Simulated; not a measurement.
# A series of single points on BaF$_{2}$

System: BaF$_{2}$ (Fm-3m, 3 atoms in the cell).
Method: DFT, PBEsol, PAW with the program's default frozen-core files, scalar-relativistic; harmonic phonons by finite displacements, no spin polarisation.

The 7 runs differ only in the geometry, by an even scaling of the cell at fixed fractional positions. The structure derives from an entry of the Crystallography Open Database.

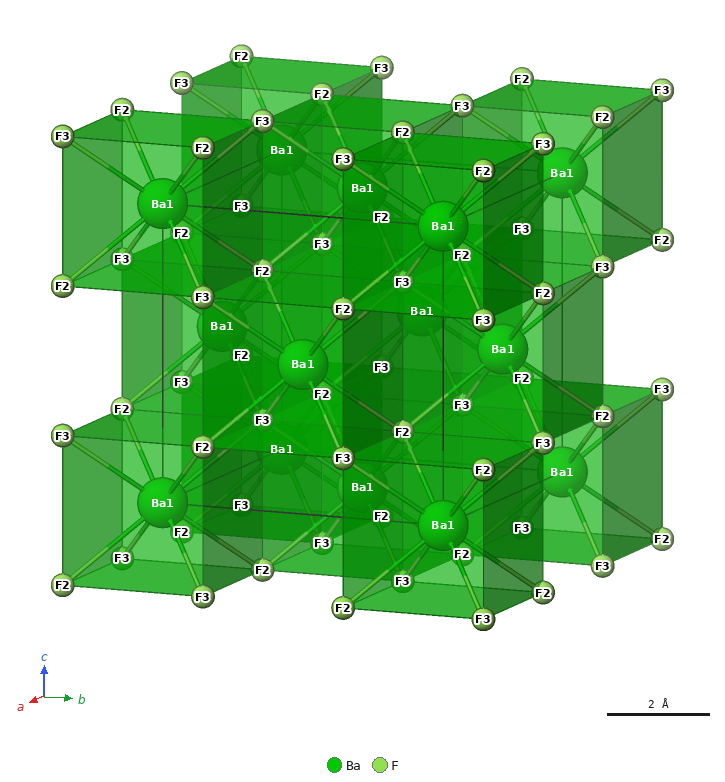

Figure 1. The structure of run 4 (polyhedral view of the cell 4 times as large as that of the calculation, set on its symmetry axes, seen slightly off an axis; polyhedra are completed across the faces of the cell; atoms are numbered from 1 in the order of the input).

### Input of run 4
```yaml
crystal:
  lattice:
    - [3.01157767887, 3.01157767887, 0.0]
    - [-3.01157767887, 3.01157767887, 0.0]
    - [0.0, 3.01157767887, 3.01157767887]
  atoms:
    - { symbol: Ba, position: [0.0, 0.0, 0.0] }
    - { symbol: F, position: [0.25, 0.75, 0.5] }
    - { symbol: F, position: [0.75, 0.25, 0.5] }
kpoints:
  mp_grid: { grid: [6, 6, 6] }
scf:
  occupations: { method: fixed }
hamiltonian:
  xc: pbesol
  pseudopotentials: { kind: paw }
phonons:
  supercell: [1, 1, 1]
```

Command:
```bash
dft run input.yaml --threads 1 --pin off --max-ram 3072MiB --backend cpu --events-out ev --progress --plain --runs-dir out
```

Lattice vectors (Å) and fractional positions of run 4:
```
   3.011578    3.011578    0.000000
  -3.011578    3.011578    0.000000
   0.000000    3.011578    3.011578
Ba  0.000000  0.000000  0.000000
F   0.250000  0.750000  0.500000
F   0.750000  0.250000  0.500000
```

Run 3 differs from it as follows:
```diff
-    - [3.01157767887, 3.01157767887, 0.0]
-    - [-3.01157767887, 3.01157767887, 0.0]
-    - [0.0, 3.01157767887, 3.01157767887]
+    - [2.9771511371, 2.9771511371, 0.0]
+    - [-2.9771511371, 2.9771511371, 0.0]
+    - [0.0, 2.9771511371, 2.9771511371]
```

### Results, with one run withheld

```csv
run,volume per atom (Å³),"free energy per atom, from the lowest run given (meV)",gap on the mesh (eV)
1,16.353,116.57,7.48
2,17.071,60.82,7.35
3,17.592,?,?
4,18.209,12.54,7.10
5,18.696,3.52,6.99
6,19.269,0.00,6.86
7,19.944,4.46,6.70
```

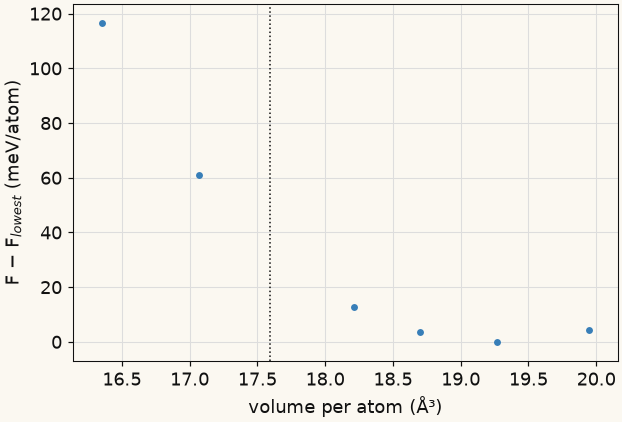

Figure 2. Free energy per atom of the runs given; the dotted line marks run 3.

Estimate the energy of run 3 from the others.

A cubic polynomial in V^(−2/3) (the Birch–Murnaghan form), fitted to the 6 runs given, misses them by at most 0.09 meV per atom. With x = V^(−2/3) − 0.14460 Å⁻², it reads F = 13.048 + 4804.1 x + 4.5225e+05 x² + 1.292e+06 x³ (meV per atom). At run 3 it gives 33.40 meV per atom, and the run itself gives 33.40. The fit has its minimum at 19.263 Å³ per atom, where V d²F/dV² gives 61.7 GPa: the bulk modulus at this level, since symmetry fixes the shape and the positions. The gap on the mesh goes, without turning, from 7.48 eV in run 1 to 6.70 eV in run 7; run 3 has 7.24 eV. These are gaps of this functional on this mesh, which can miss the band edges; they aren't the measured gap.

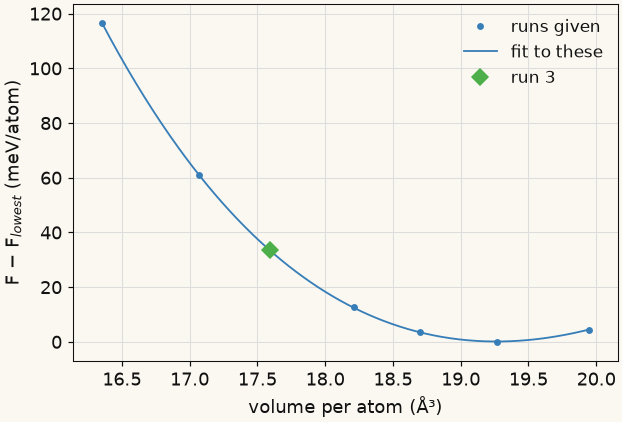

Figure 3. The fit and the withheld run.

### Output, shortened to warnings, some set-up lines, iterations and results (run 3)
```
Basis set: ecut = 420 eV, 965 PW (Γ), exchange–correlation on 60×60×60 points (8 copies of the dense FFT grid, shifted against one another)
Symmetry: 48 space group operations
k-points: 16 of 216
Initial density: superposition of atomic densities (neutral atoms: chi_scale 0, normalization atom), corrected by the library's trained network
[...]
SCF iter   1: F=—  HF=-7469.536147 eV  |F-HF|=—  |Δ(HF+E_count)|=         —  Δρ=1.30e-2  dr2=5.76e-2  ethr=1.77e-3  ⟨swp⟩=4.6  Hψ=1331  notcnv=0  defer=24
SCF iter   2: F=—  HF=-7469.523881 eV  |F-HF|=—  |Δ(HF+E_count)|=   1.23e-2  Δρ=7.10e-3  dr2=1.58e-2  ethr=2.40e-4  ⟨swp⟩=2.2  Hψ=601  notcnv=0  defer=27
SCF iter   3: F=—  HF=-7469.519250 eV  |F-HF|=—  |Δ(HF+E_count)|=   4.63e-3  Δρ=5.37e-4  dr2=1.12e-4  ethr=6.57e-5  ⟨swp⟩=2.4  Hψ=404  notcnv=0  defer=27
SCF iter   4: F=—  HF=-7469.519348 eV  |F-HF|=—  |Δ(HF+E_count)|=   9.77e-5  Δρ=1.85e-4  dr2=8.19e-6  ethr=4.67e-7  ⟨swp⟩=2.4  Hψ=464  notcnv=0  defer=29
SCF iter   5: F=—  HF=-7469.519367 eV  |F-HF|=—  |Δ(HF+E_count)|=   1.89e-5  Δρ=3.11e-5  dr2=3.49e-7  ethr=3.41e-8  ⟨swp⟩=2.0  Hψ=432  notcnv=0  defer=14
[... 15 lines ...]
SCF iter   5: F=—  HF=-7469.519356 eV  |F-HF|=—  |Δ(HF+E_count)|=   4.56e-9  Δρ=1.95e-6  dr2=1.03e-9  ethr=7.34e-11  ⟨swp⟩=2.0  Hψ=1166  notcnv=0  defer=41
SCF iter   6: F=—  HF=-7469.519356 eV  |F-HF|=—  |Δ(HF+E_count)|=  2.33e-10  Δρ=3.31e-7  dr2=1.98e-11  ethr=4.31e-12  ⟨swp⟩=2.0  Hψ=1029  notcnv=0  defer=41
SCF iter   7: F=—  HF=-7469.519356 eV  |F-HF|=—  |Δ(HF+E_count)|=    0.00e0  Δρ=1.73e-7  dr2=9.86e-12  ethr=1.00e-12  ⟨swp⟩=5.9  Hψ=3351  notcnv=0
SCF iter   8: F=-7469.519356 eV  HF=-7469.519356 eV  |F-HF|=0.00e0  |Δ(HF+E_count)|=  3.64e-12  Δρ=2.80e-8  dr2=1.40e-13  ethr=1.00e-12  ⟨swp⟩=5.1  Hψ=3009  notcnv=0
SCF 3 converged in 8 iterations: F = -7469.519356 eV  dr2 = 1.40e-13
SCF converged after 7 iterations
Free energy (F): -7469.519369 eV
Harris-Foulkes:  -7469.519369 eV  (|F-HF|=1.64e-11)
Internal energy: -7469.519369 eV  (E = F + TS)
E sigma→0 (E₀):  -7469.519369 eV
Fermi energy:    4.201722 eV
--- Per-component energies (eV) ---
  E_band       = -74.685122
  E_kinetic    = 586.488803
  E_local      = -1461.736480  (includes V_loc(G=0)·N_el)
  E_nonlocal   = 206.232062
  E_hartree    = 552.791250
  E_xc         = -327.229573
  E_vxc        = -342.457938  (∫ρ·V_xc dr)
  E_paw        = -5527.964271  (= ΣΔE_a)
  E_vpaw       = -168.798423  (= ΣTr[D̂ρ^β])
  E_aug_tail   = 0.004015  (compensation charges beyond the density's cutoff)
  E_ewald      = -1498.341493
  E_core_change = 0.236318  (= ΣΔE_core)
  E_smearing   = -0.000000  (= −TS)
  E_closure    = -0.000000  (closes the sum)
  Σ components = -7469.519369   (vs F -7469.519369, Δ=0.00e0)
--- Forces (eV/Å), atoms counted from 1 ---
  atom   1  Ba     0.00000000     0.00000000    -0.00000000
  atom   2  F      0.00000000    -0.00000000     0.00000000
  atom   3  F     -0.00000000    -0.00000000     0.00000000
  max |Σ_I F_I| component: 1.27e-17 eV/Å
--- Phonons: 2 displaced members + reference (amplitude 0.0025 Å, Σ member SCF iterations 15) ---
  symmetry images taken by strict's conditions (phonons.symmetry_images: auto; settled by no image being taken that strict refuses)
  ASR residual: 6.462e-5 → 0.000e0 eV/Å²; symmetrization residual: 3.617e-5 eV/Å²
  largest component of a force at the reference: 6.9e-18 eV/Å
  ASR residual per site (eV/Å²): 6.46e-5 3.90e-6 3.90e-6
  Γ frequencies (cm⁻¹): 0.00 0.00 0.00 227.25 227.25 227.25 280.70 280.70 280.70
  density of states and harmonic sums: on the 18×18×21 q-mesh, interpolated from the force constants of a 1×1×1 supercell (no non-analytic term)
  largest difference from the sums on the solved wave vectors: F 5.43e-1 eV, S 8.01e-4 and C_V 2.58e-4 eV/K
  zero-point energy: 0.108675 eV/cell   skipped modes (ω ≤ 0): 3   left out of the sums: 4.90e-5 of the cell's modes: C_V's classical limit lies that fraction below 3 k_B per atom; for a crystal, a wire or a layer, F and S can be off by more, and a phonons.interpolated_qmesh denser along its …
```

Cost: 7 timed runs behind this (PBEsol phonon) took 4.7 to 5.8 s of wall time each (median 5.5 s), on one thread of Intel Xeon 6975P-C (Granite Rapids). The hosts were shared, and the program was a development build.
